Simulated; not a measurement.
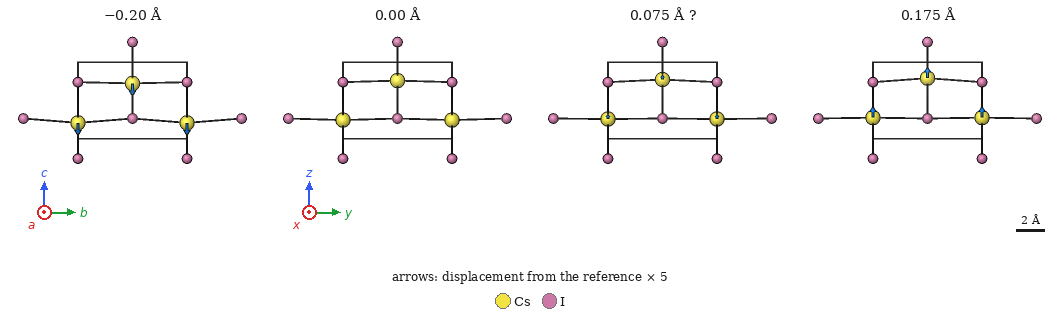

Solid CsI (Pmmn): the whole Cs sublattice is shifted rigidly, along Cartesian [0 0 1], all else fixed. A ball-and-stick model of the cell of the calculation, seen along the a axis. Blue arrows: displacements from the reference.

The calculation used an electronic-structure code, DFT PBE, scalar-relativistic, plane waves, PAW. Settings: plane-wave cutoff 420 eV; k-point mesh 4 × 4 × 4; occupations gaussian; smearing width 0.05 eV; no spin polarisation. Energies (free energies at the smearing named) are counted from the cell as listed in its source, which wasn't relaxed.

| displacement (Å) | ΔE (meV/cell) |
| --- | --- |
| −0.200 | 32.2 |
| −0.100 | 8.0 |
| 0.000 | 0.0 |
| 0.025 | 0.5 |
| 0.050 | 2.0 |
| 0.075 | ? |
| 0.125 | 12.5 |
| 0.150 | 18.0 |
| 0.175 | 24.6 |

**Fill in the missing row.**

A straight line between the two neighbours gives 5.5 meV/cell. A cubic through the four nearest rows (0.025, 0.050, 0.125, 0.150) gives, with Lagrange weights, (−0.3000)(0.5) + (1.0000)(2.0) + (0.5000)(12.5) + (−0.2000)(18.0) = 4.5 meV/cell. The calculation gives 4.5 meV/cell, so the cubic is right to the digits shown and the straight line 1.0 meV/cell too high, as the curve bends upwards here.

The whole profile:

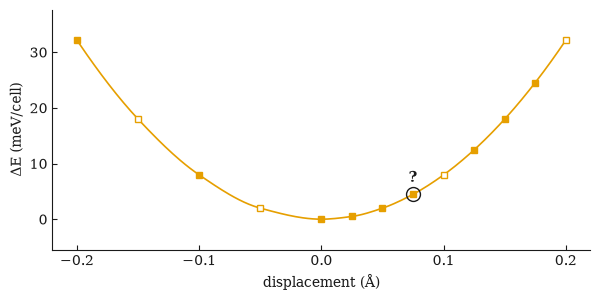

Cost: 9 of the runs behind this (PBE single point; inputs of 4 atoms) took 3.7 to 4.7 s of wall time each (median 4.6 s), on one thread (processor not recorded). The program was a development build.
